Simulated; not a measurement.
Cell and atoms:

```cif
data_structure
_symmetry_space_group_name_H-M 'P 1'
_symmetry_Int_Tables_number 1
_cell_length_a 4.3409
_cell_length_b 4.3409
_cell_length_c 4.3409
_cell_angle_alpha 90.000
_cell_angle_beta 90.000
_cell_angle_gamma 90.000
_cell_volume 81.80
loop_
_atom_site_label
_atom_site_type_symbol
_atom_site_fract_x
_atom_site_fract_y
_atom_site_fract_z
_atom_site_occupancy
Nb1 Nb 0.50000 0.00000 0.00000 1
N1 N 0.00000 0.00000 0.00000 1
Nb2 Nb 0.50000 0.50000 0.50000 1
N2 N 0.00000 0.50000 0.50000 1
Nb3 Nb 0.00000 0.00000 0.50000 1
N3 N 0.50000 0.00000 0.50000 1
Nb4 Nb 0.00000 0.50000 0.00000 1
N4 N 0.50000 0.50000 0.00000 1
```

What would you see if this were drawn?

Composition: NbN. The atoms follow space group Fm-3m (No. 225); the Bravais lattice is face-centred cubic. It belongs to the family called rock salt (NaCl type). One cell contains 4 Nb, 4 N, 8 atoms in all. Each Nb atom is coordinated by six N in an octahedral arrangement at 2.17 Å. N bonds to six Nb in an octahedral arrangement at 2.17 Å. Some metal-metal contacts may not be counted. The bonds build a three-dimensional framework.

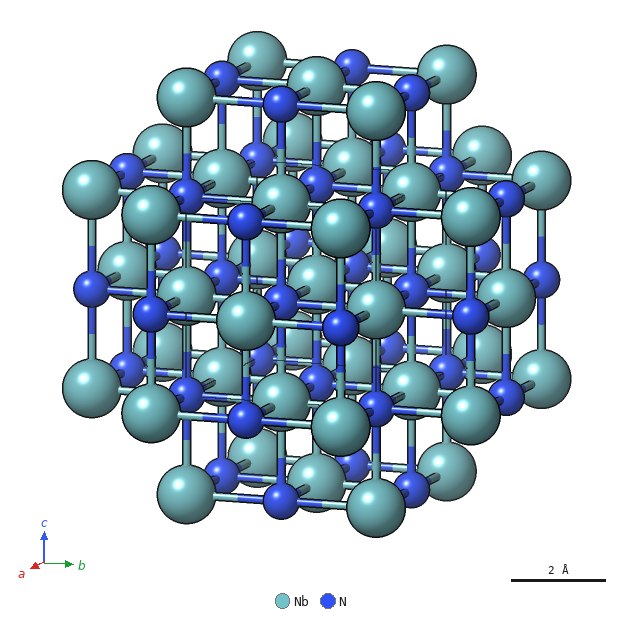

This ball-and-stick model is shown slightly off an axis. The lines enclose the conventional unit cell; boundary atoms appear with their images. The first bonded neighbours in the surrounding cells are also shown. Colours: niobium teal, nitrogen blue.

The initial geometry was a structure as deposited in the Crystallography Open Database. It was relaxed with the program, DFT LDA, scalar-relativistic, plane waves, PAW under a constraint or pressure on the cell, so some stress remains.

Run time: the LDA cell relaxation behind this (2 atoms in its input) took 11 s of wall time on one thread of AMD EPYC 9R45 (Zen 5), with a peak memory of 0.4 GiB. Launch command: `dft run input.yaml --threads 1 --pin off --max-ram 3072MiB --backend cpu --events-out ev --progress --plain --runs-dir out`. The host was shared, so the time is rough. The program was a development build.
